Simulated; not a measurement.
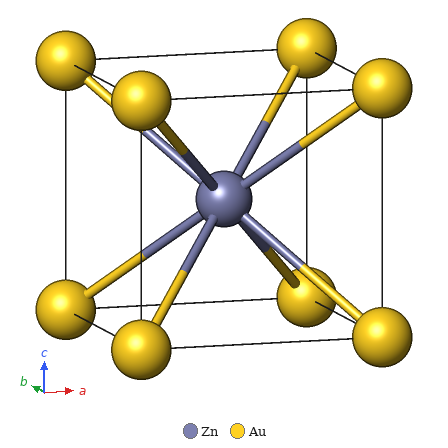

System: ZnAu, space group Pm-3m (No. 221). The picture shows the conventional cell.

Structure:
```xyz
2
Lattice="3.1470 0.0000 0.0000 0.0000 3.1470 0.0000 0.0000 0.0000 3.1470" Properties=species:S:1:pos:R:3 pbc="T T T"
Zn    1.5735    1.5735    1.5735
Au    0.0000    0.0000    0.0000
```

Input of one of the runs behind the figure:
```
crystal:
  lattice:
    - [3.1574552263, 0.0, 0.0]
    - [0.0, 3.1574552263, 0.0]
    - [0.0, 0.0, 3.1574552263]
  atoms:
    - { symbol: Zn, position: [0.5, 0.5, 0.5] }
    - { symbol: Au, position: [0.0, 0.0, 0.0] }
kpoints:
  mp_grid: { grid: [13, 13, 13] }
  band_path:
    path:
      - [0.0, 0.0, 0.0]
      - [0.0, 0.5, 0.0]
      - [0.5, 0.5, 0.0]
      - [0.0, 0.0, 0.0]
      - [0.5, 0.5, 0.5]
      - [0.0, 0.5, 0.0]
      - [0.5, 0.5, 0.5]
      - [0.5, 0.5, 0.0]
    npoints: 5
scf:
  occupations: { method: fermi_dirac, width: 0.05 }
hamiltonian:
  xc: pbesol
  pseudopotentials: { kind: all_electron, lapw: { basis_error: 0.0005 } }
output:
  forces: true
  stress: true
  eigenvalues: true
```

Run as:
```bash
dft run input.yaml --threads 1 --pin off --max-ram 3072MiB --backend cpu --events-out ev --progress --plain --runs-dir out
```

Calculation: periodic Kohn-Sham DFT of a crystal at fixed atoms, scaled to the stated factor times the given cell; pressure positive in compression, energy less spherical unpolarised free atoms. Level: PBEsol, no spin-orbit coupling.

method all-electron LAPW; relativity scalar; k mesh 13×13×13; occupations Fermi–Dirac; smearing width 0.05 eV; basis error target 0.5 (meV/atom); nucleus Gaussian.

V(given) is 15.58 Å³/atom.

What does the calculation give for the energy less free atoms and pressure against V/V(given)? The V/V(given) takes the values 0.94, 0.98, 1.01, 1.04.

The energy less free atoms is −2.9630 eV/atom at V/V(given) 0.94 and −2.9564 eV/atom at 1.04; the lowest computed point is at V/V(given) 0.98 (−2.9770 eV/atom), and no other minimum shows among the points. The pressure falls from 7.1 GPa at V/V(given) 0.94 to −6.9 GPa at 1.04, and changes sign near 0.98.

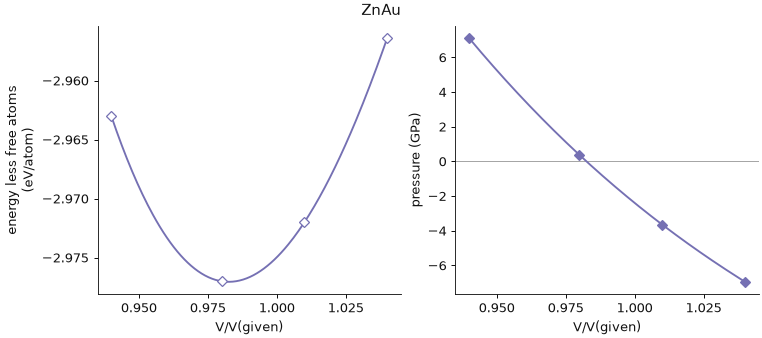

Keep in mind: no spin-orbit coupling on heavy atoms.

Timing: 4 timed runs behind this (inputs of 2 atoms) needed 34 to 37 s of wall time each, on one thread of Arm Neoverse V2. The hosts were shared, and the program was a development build.
